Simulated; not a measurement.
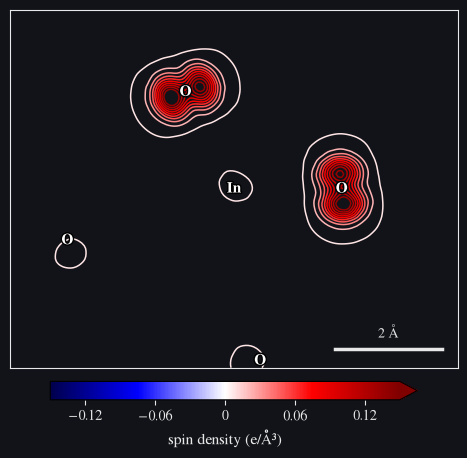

*In on a silicon site in SiO2 (48-site supercell, relaxed). Spin density (up less down): a map on a plane through the defect site (centre) and two of its neighbours; periodic copies of the defect may show near the edges.*

Host space group P4_32_12; k mesh 2×2×2, Gaussian smearing of 0.05 eV; spin-polarised. The whole host distorts in the relaxation (its database cell isn't a minimum at this level), so more than the defect changes. The defect started at one place with small seeded moments; other sites and spin states weren't tried.

The calculation used DFT PBE, scalar-relativistic, plane waves, PAW.

The plotted fields are those of the smooth pseudo-waves, so they aren't physical inside the PAW spheres.

> How large is the moment, and where does it sit?

The supercell carries 1.0 μB.
- The unpaired spin is localised: about 75 % of it stands above the even share that like atoms far from the site hold, and about 60 % lies on the five atoms within 2.1 Å of the site, out of 48. The largest shares are on two O atoms 2.0 Å from the site (45 % together), two O atoms 4.2 Å from the site (15 % together) and two O atoms 2.0 Å from the site (15 % together).
- Shares are sums over atomic cells sized by the Bader volumes.
- Semilocal functionals spread out holes in oxides and halides, where they can trap themselves on one or two anions.

Time and hardware: 3 timed runs behind this (inputs of 48 atoms) needed 12 s to 13 min of wall time each, on 4 threads of Arm Neoverse N1. Launch command: `dft run input.yaml --threads 4 --pin off --max-ram 10240MiB --backend cpu --events-out ev --progress --plain --runs-dir out`. The machines were shared, and the program was a development build.
